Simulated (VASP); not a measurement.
Input file:

```
SYSTEM = ZrO2
  ALGO = Fast
  EDIFF = 1E-7
  ENCUT = 520
  GGA = PE
  ISIF = 2
  ISMEAR = 0
  LASPH = .TRUE.
  LCHARG = .TRUE.
  LELF = .TRUE.
  LREAL = .FALSE.
  LVHAR = .TRUE.
  LWAVE = .FALSE.
  NBANDS = 33
  NELM = 100
  PREC = Accurate
  SIGMA = 0.02
```

Launched as:

```sh
cat potpaw_PBE.64/Zr_sv/POTCAR potpaw_PBE.64/O/POTCAR > POTCAR
mpirun -np 1 vasp_std > vasp.out
```

Below, planes, directions and counts refer to the conventional cell (a = 3.62 Å, b = 3.62 Å, c = 5.28 Å, α = 90.00°, β = 91.72°, γ = 90.00°).

Space group P2₁/m; a cell that goes back to a database of computed crystals (as listed there, or changed since), not necessarily the ambient phase.

All numbers below come from Kohn-Sham DFT of a periodic cell, PBE, VASP PAW PBE potentials, recommended (VASP).

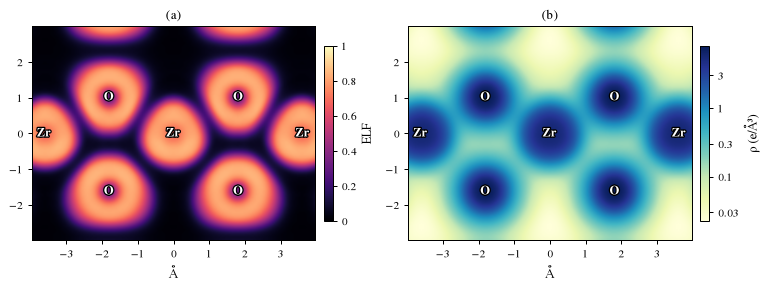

ZrO2. (a) ELF; (b) valence electron density on the (100) plane of the conventional cell.

Describe what can be read from this map.

Answer.
- The section cuts through Zr and O sites.
- Zr–O (2.08 Å): the density is about 0.72 e/Å³ at the midpoint; the ELF peaks at about 0.85 in the valence shell of O, 0.6 Å from its nucleus, and drops to about 0.25 between the two atoms (no localised pair shows between them).
- Between the atoms the lowest density in this plane is 0.02 e/Å³.
- The features right at Zr lie inside the PAW spheres, where the map follows smoothed inner orbitals and isn't to be read closely.

The PBE single point behind this (6 atoms in its input) took 1.8 min of wall time on one MPI rank of Intel Xeon 6975P-C (Granite Rapids). The host was shared with other jobs.
